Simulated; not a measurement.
Mo₂C. A set of calculations on one system.

Space group P-3m1. The cell comes from a database of computed structures, not from a measurement.

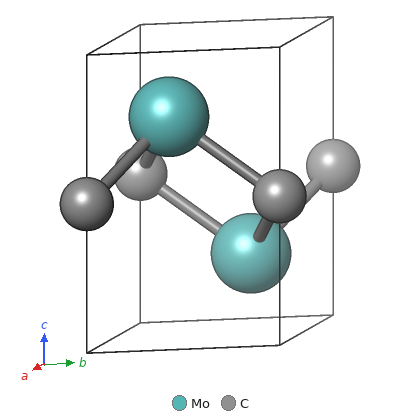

The conventional cell.

Input

```
crystal:
  lattice:
    - [3.0560497016, 0.0, 0.0]
    - [-1.5280248508, 2.6466166768, 0.0]
    - [0.0, 0.0, 4.63895685]
  atoms:
    - { symbol: Mo, position: [0.33333333, 0.66666667, 0.24976843] }
    - { symbol: Mo, position: [0.66666667, 0.33333333, 0.75023157] }
    - { symbol: C, position: [0.0, 0.0, 0.5] }
basis:
  ecutwfc: 420
  fft_grid_basis: typed
kpoints:
  mp_grid: { grid: [12, 12, 8] }
hamiltonian:
  xc: pbe
  pseudopotentials: { kind: paw }
scf:
  occupations: { method: gaussian, width: 0.05 }
output:
  forces: true
  stress: true
  eigenvalues: true
  bader: true
  write_density: true
  volumetric_format: npy
  elf: true
```

Run with:

```sh
dft run input.yaml --threads 1 --pin off --max-ram 2560MiB --backend cpu --events-out ev --progress --plain --runs-dir out
```

The picture shows the conventional cell (a = 3.06 Å, b = 3.06 Å, c = 4.64 Å, α = 90.00°, β = 90.00°, γ = 120.00°).

All numbers below come from an electronic-structure code, DFT PBE, scalar-relativistic, plane waves, PAW.

Core electrons are frozen (PAW), so the maps are meaningful between the atoms, not at the nuclei.

## 1. Bonding charge

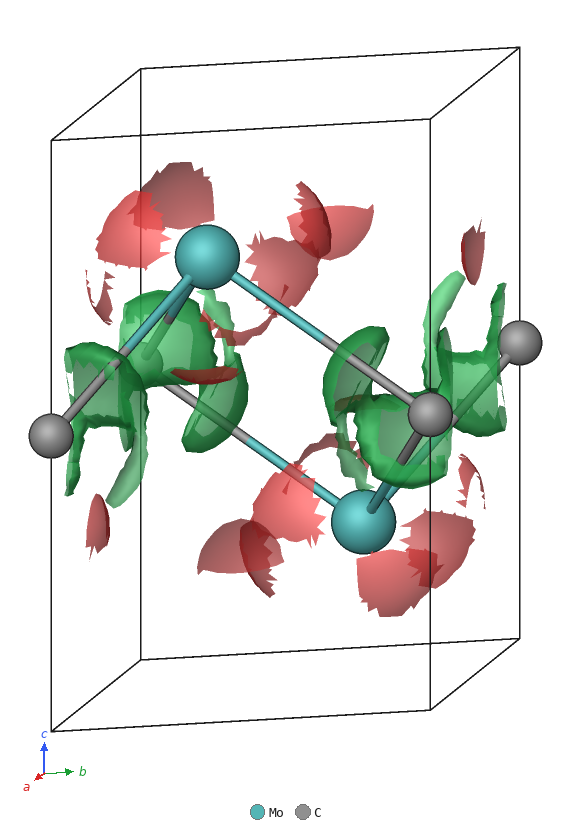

Bonding charge density, ρ(crystal) − Σ ρ(neutral atoms): green surfaces at +0.1 and red ones at −0.1 e/Å³, in the conventional cell seen slightly off an axis (the regions close to the nuclei are left out). Cores are masked to 1.0 Å (Mo) and 0.6 Å (C).

Read the map: where is density gained and where lost?

Answer. C–Mo (2.11 Å): Δρ is +0.05 e/Å³ at the midpoint (close to a masked core, so read it with care).
- Mo–Mo (2.91 Å): Δρ is +0.06 e/Å³ at the midpoint.
- Over the whole cell, outside the masked cores, the largest gain lies at the edge of the masked core of C, and the largest loss lies at the edge of the masked core of Mo.
- The rearranged charge, half the integral of |Δρ|, is about 0.34 e an atom.
- Bader charges: Mo +0.72 and C −1.44 e.

## 2. States by energy

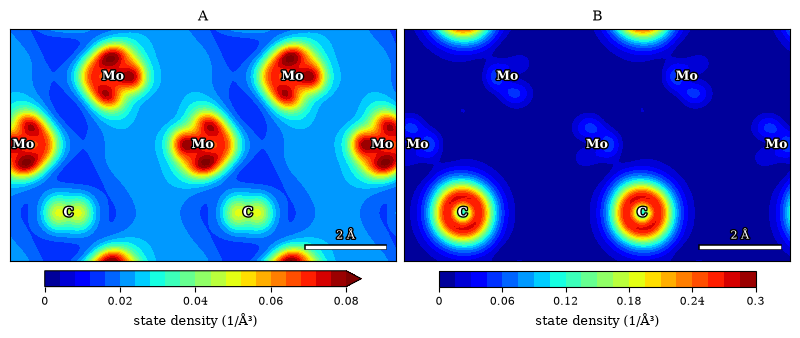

Mo₂C: densities of the states in two energy windows, on the (110) plane of the conventional cell.

The windows, about the Fermi level, are −13.1 to −11.8 eV and −5.0 to −2.5 eV. Which panel shows which?

Answer. Panel A: −5.0 to −2.5 eV, the middle third of the occupied valence band, mainly Mo 4d (80 %) and C 2p (10 %).
Panel B: −13.1 to −11.8 eV, a separate group of bands, mainly C 2s (55 %), Mo 4d (25 %) and Mo 5s (15 %).
The characters are Löwdin shares on a minimal set of atomic orbitals.

## 3. Change of volume

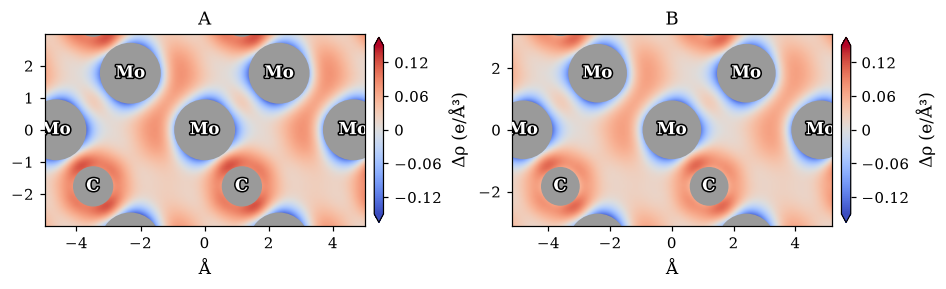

Mo₂C: deformation density on the (110) plane of the conventional cell at two volumes, with the same fractional coordinates and one colour scale. Grey discs cover the cores.

How do the two volumes compare, and how does the bonding charge respond?

Answer. B is the larger cell: B has 112 % of the volume of A.
The pressure is 2 GPa in A and −25 GPa in B.
Bader charges in A: Mo +0.72 and C −1.44 e; in B: Mo +0.72 and C −1.45 e.
The rearranged charge is 0.34 e an atom in A and 0.35 e in B.
The scaled cell isn't relaxed: forces reach 1.0 eV/Å.

## 4. Another level of theory

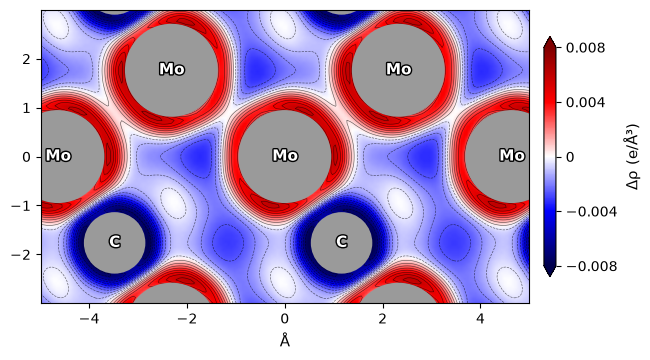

Mo₂C: difference of two self-consistent densities at the same geometry, ρ(LDA) − ρ(PBE), on the (110) plane of the conventional cell. Grey discs cover the cores, where the PAW densities can't be compared. Cores are masked to 1.0 Å (Mo) and 0.6 Å (C).

Both runs: unnamed code, scalar-relativistic, plane waves and PAW, same cutoff, k-points and PAW files (made with PBE).

What differs between the two levels of theory?

Answer. Against PBE, and outside the masked cores, the largest gain, 0.006 e/Å³, lies 1.1 Å from a molybdenum nucleus and 1.6 Å from a carbon one, and the largest loss lies at the edge of the masked core of C.
Bader charges are Mo +0.72 and C −1.44 e with PBE and Mo +0.69 and C −1.38 e with LDA.
At this volume the pressure is 2 GPa with PBE and −11 GPa with LDA.

## 5. Moving an atom

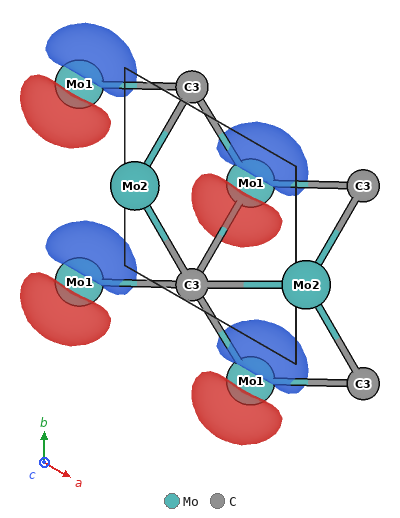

Mo₂C: one atom of the 3-atom cell (and its periodic copies) was moved a little. Density after less density before, blue at +0.15 and red at −0.15 e/Å³, seen along the c axis; cell a = 3.06 Å, b = 3.06 Å, c = 4.64 Å, α = 90.00°, β = 90.00°, γ = 120.00°. The lobes lie largely inside the PAW sphere, where the density is a smoothed one.

Find the displaced atom and its direction.

Answer. Mo1 moved towards the blue lobe, up and to the right in the picture. In the run the shift was 0.05 Å along [1 2 0] in the axes of the cell drawn.

How much does the computed force on the atom change?

Answer. The force on it changes by 0.47 eV/Å along the move, against it: a stiffness of about 9.4 eV/Å² for this sublattice shift.

## 6. Putting it together

Charge passes from Mo (Pauling electronegativity 2.16) to C (2.55), the direction that the scale predicts. LDA binds more tightly than PBE and wants a smaller cell, which shows in its lower pressure at this volume. The two pressures give a mean stiffness −ΔP/Δln V of about 240 GPa over this range, with the atoms held at their fractional positions.

Run times: 22 s (base cell), 4.6 s (state densities), 22 s (scaled cell), 21 s (LDA) and 37 s (moved atom), on 1 thread of Arm Neoverse V2, on a shared host.
